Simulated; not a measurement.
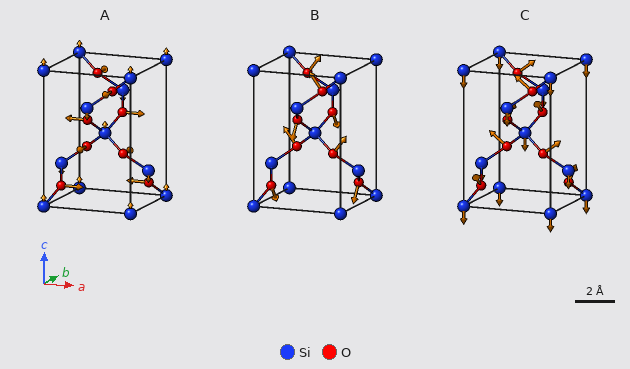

Modes of solid SiO2, space group I-42d (No. 122), at the zone centre. Displacements are drawn as orange arrows; their common scale and sign are arbitrary. The picture is a ball-and-stick view of the conventional cell (2 times the calculation's cell), seen slightly off an axis. Lengths and directions refer to the drawn axes.

Computed with DFT LDA, scalar-relativistic, plane waves, PAW.

Frequencies are those without the non-analytic (LO–TO) term.

> Which are infrared-active and which Raman-active?

A is B₁, Raman-active by symmetry (415 cm⁻¹). B is A₂, silent by symmetry (neither infrared- nor Raman-active) (358 cm⁻¹). C is B₂, infrared- and Raman-active by symmetry (426 cm⁻¹).

Cost: a run of the LDA phonon calculation behind this took 3.8 min (wall time) on 2 threads of Intel Xeon Platinum 8259CL (Skylake/Cascade Lake), with a peak memory of 2.1 GiB. The host was shared, so the time is rough. The program was a development build.
